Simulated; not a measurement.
The structure in question:

```
CELL_PARAMETERS angstrom
3.35657 0.00000 0.00000
-1.67828 2.90687 0.00000
0.00000 0.00000 19.77233
ATOMIC_POSITIONS crystal
Mo 0.00000 0.00000 0.33330
Se 0.66667 0.33333 0.08297
Se 0.33333 0.66667 0.24997
Mo 0.66667 0.33333 0.66663
Se 0.33333 0.66667 0.41630
Se 0.00000 0.00000 0.58330
Mo 0.33333 0.66667 0.99997
Se 0.00000 0.00000 0.74963
Se 0.66667 0.33333 0.91663
```

Q: Interpret the file: composition, symmetry and coordination.

A: It has the composition MoSe$_{2}$. Space group R3m (No. 160), lattice rhombohedral (trigonal R). One cell contains 3 Mo, 6 Se, 9 atoms in all. Each Mo has six Se in a trigonal prismatic arrangement at 2.54 Å. Se is linked to three Mo in a trigonal pyramidal arrangement at 2.54 Å. Not all metal-metal contacts are counted. The bonds build MoSe2 layers parallel to (001).

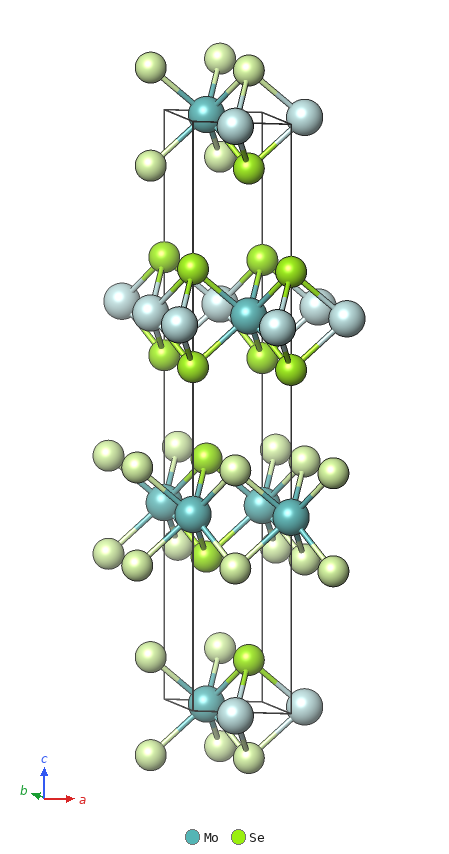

The figure gives a ball-and-stick picture of the atoms, viewed slightly off an axis. Thin lines show the conventional unit cell, with boundary atoms drawn in all their periodic places. Bonds that leave the box are completed with the atoms at their other ends, in fainter colours.

Origin of the cell: a structure as deposited in the Crystallography Open Database. The cell was then strained or its atoms displaced on purpose. It was the input of a calculation with the program.

At this level of theory the run's own cell isn't at rest (stretched, at -4 GPa), so its distances can differ from those at equilibrium, the more so the softer the solid.

Cost: a run of the calculation behind this (3 atoms in its input) took 4.1 min (wall time) on one thread of Intel Xeon 6975P-C (Granite Rapids), with a peak memory of 1.6 GiB. The command was `dft run input.yaml --threads 1 --pin off --max-ram 4096MiB --backend cpu --events-out ev --progress --plain --runs-dir out`. The host was shared, so the time is rough. The program was a development build.
